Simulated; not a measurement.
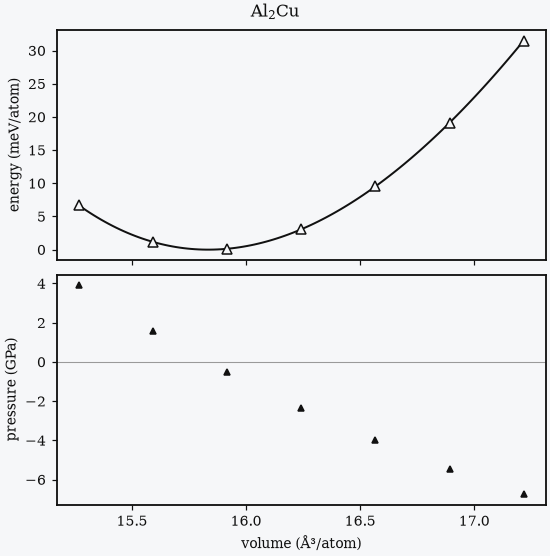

The figure shows the energy and pressure against volume for Al₂Cu, space group P4/mmm (No. 123).

Cell as given: a = 4.105 Å, b = 4.105 Å, c = 2.891 Å, α = 90.00°, β = 90.00°, γ = 90.00°; 3 atoms.

Calculation: plane-wave DFT, no spin polarisation; energies at scaled volumes of the given cell, shape and fractions fixed, counted from the fit's minimum, third-order Birch-Murnaghan fit. Level: PBEsol.

k mesh 7×7×9; occupations Fermi–Dirac; smearing width 0.05 eV; potentials built-in PAW; wave cutoff 420 eV; density cutoff 1680 eV.

Tabulate the plotted points.

```tsv
volume (Å³/atom)	energy (meV/atom)	pressure (GPa)
15.27	6.68	3.92
15.59	1.16	1.57
15.92	0.13	-0.51
16.24	3.07	-2.35
16.57	9.54	-3.99
16.89	19.13	-5.45
17.22	31.51	-6.74
```

Keep in mind: the atomic fractions, and in a volume scan the shape, are frozen while scaling, which makes layered, chain and framework solids too stiff.

Time and hardware: a run of the PBEsol equation of state behind this (3 atoms in its input) took 12 s on one thread of Intel Xeon at 2.3 GHz. The host was shared, so the time is rough. The program was a development build.
